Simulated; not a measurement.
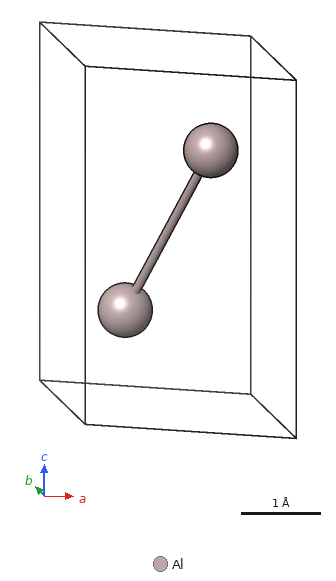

Normal modes of crystalline Al at 0.98 times its rest volume, space group P6₃/mmc (No. 194), at the zone centre. A ball-and-stick model of the cell of the calculation, seen slightly off an axis.

Method: DFT PBEsol, scalar-relativistic, plane waves, PAW. Settings: plane-wave cutoff 420 eV; k-point mesh 18 × 18 × 10; occupations fermi dirac; smearing width 0.15 eV; no spin polarisation.

The frequencies depend somewhat on the k-mesh and the smearing.

> Give the spectrum at this point.

The calculation's cell holds 2 atoms, so there are 3 optical modes, in 2 levels. The optical modes span E₂g + B₁g. No level is unstable.

```json
{"level": "1", "symmetry": "E₂g", "frequency (cm⁻¹)": "151", "activity": "Raman-active"}
{"level": "2", "symmetry": "B₁g", "frequency (cm⁻¹)": "325", "activity": "silent"}
```

The displacement patterns (one member of each degenerate set):

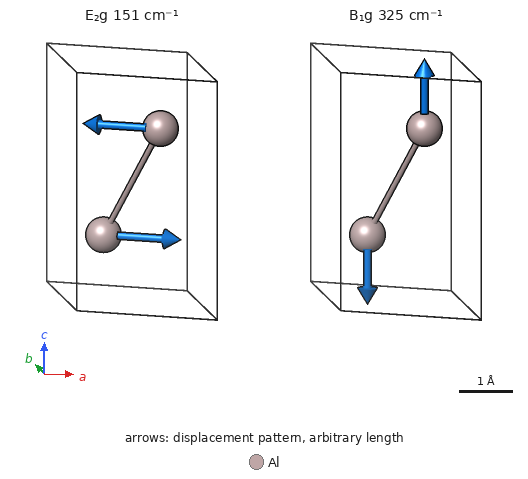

Timing: the PBEsol phonon run behind this took 12 s of wall time on one thread of Intel Xeon 6975P-C (Granite Rapids), with a peak memory of 0.69 GiB. Command: `dft run input.yaml --threads 1 --pin off --max-ram 3072MiB --backend cpu --events-out ev --progress --plain --runs-dir out`. The host was shared, and the program was a development build.
